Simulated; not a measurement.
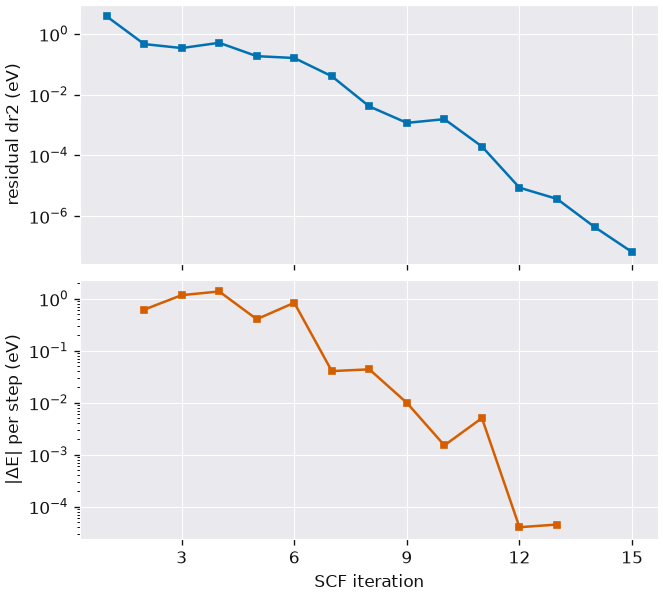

The plot shows the SCF iterations of a calculation: density residual dr2, step-to-step change of the Harris–Foulkes energy. Energy differences below 3 × 10⁻⁶ eV aren't drawn.

CaGaSiH (4 atoms in the cell), run with an electronic-structure code.

```
crystal:
  lattice:
    - [4.091294, 0.0, 0.0]
    - [-2.045647, 3.543168, 0.0]
    - [0.0, 0.0, 4.763026]
  atoms:
    - { symbol: H, position: [0.6667, 0.3333, 0.925] }
    - { symbol: Si, position: [0.3333, 0.6667, 0.4337] }
    - { symbol: Ga, position: [0.6667, 0.3333, 0.5568] }
    - { symbol: Ca, position: [0.0, 0.0, 0.0] }
  symmetry: { tolerance: 0.0003 }
kpoints:
  mp_grid: { grid: [5, 5, 4], shift: [0, 0, 0] }
magnetization:
  spin_polarized: false
scf:
  occupations: { method: fermi_dirac }
  max_iter: 60
hamiltonian:
  pseudopotentials: { kind: paw }
  xc: r2scan
  hubbard: { sites: [{ species: Si, l: p, u_eff: 20.0 }] }
basis:
  ecutwfc: 500
output:
  forces: true
  stress: true
  eigenvalues: true
```

Run as:
```bash
dft run input.yaml --threads 1 --pin off --max-ram 2560MiB --backend cpu --events-out ev --progress --plain --runs-dir out
```

Was self-consistency reached?

Answer. The run converged; it took 15 iterations. The residual falls almost steadily, with no more than small rises or pauses.

What is the residual at the start and at the end?

Answer. It starts near 4 and ends near 7 × 10⁻⁸ eV.

Is anything amiss with this input?

Answer. The input holds a fault (an enormous or negative U). The SCF closed all the same, which doesn't make the results meaningful for the real system.

Cost: the run behind this (4 atoms in its input) took 6.4 s of wall time on one thread of Intel Xeon 6975P-C (Granite Rapids). The host was shared, and the program was a development build.
